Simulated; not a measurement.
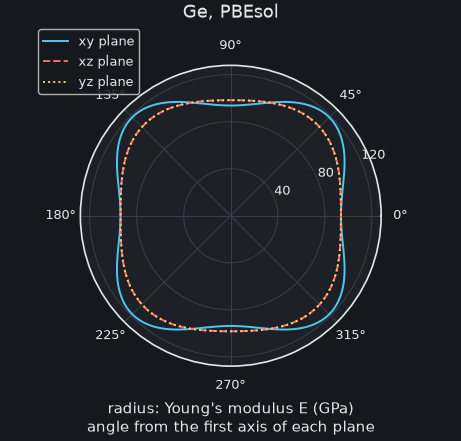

Plotted: Young's modulus as a function of direction in the xy, xz and yz planes for Ge, space group I4_1/amd (No. 141).

Structure:
```xyz
2
Lattice="-2.5643 2.5643 1.3975 2.5643 -2.5643 1.3975 2.5643 2.5643 -1.3975" Properties=species:S:1:pos:R:3 pbc="T T T"
Ge    2.5643    0.0000    0.6988
Ge    0.0000    0.0000    1.3975
```

Calculation: elastic stress-strain coefficients at zero temperature from small strains of the given cell, Voigt order xx yy zz yz xz xy, Cartesian axes of the cell vectors; plane waves with PAW datasets, Γ-centred k mesh. Level: PBEsol, no spin polarisation.

wave cutoff 420 eV; k mesh 16×16×16; occupations Fermi–Dirac; smearing width 0.15 eV; ions relaxed; strain amplitude 0.005.

Question: How anisotropic is Young's modulus?

Answer: Over all directions E runs from 94 to 119 GPa, a ratio of 1.26.

Question: What is E along the Cartesian axes and along their diagonal?

Answer: E is 94 GPa along x, 94 GPa along y and 98 GPa along z, and 117 GPa along the body diagonal x + y + z.

Limits of the calculation: metal sensitive to the k mesh.

The PBEsol elastic-constant run behind this (2 atoms in its input) needed 15 min of wall time on one thread of Arm Neoverse V2, with a peak memory of 0.91 GiB. Launch command: `dft run input.yaml --threads 1 --pin off --max-ram 4096MiB --backend cpu --events-out ev --progress --plain --runs-dir out`. The host was shared with other jobs. The program was a development build.
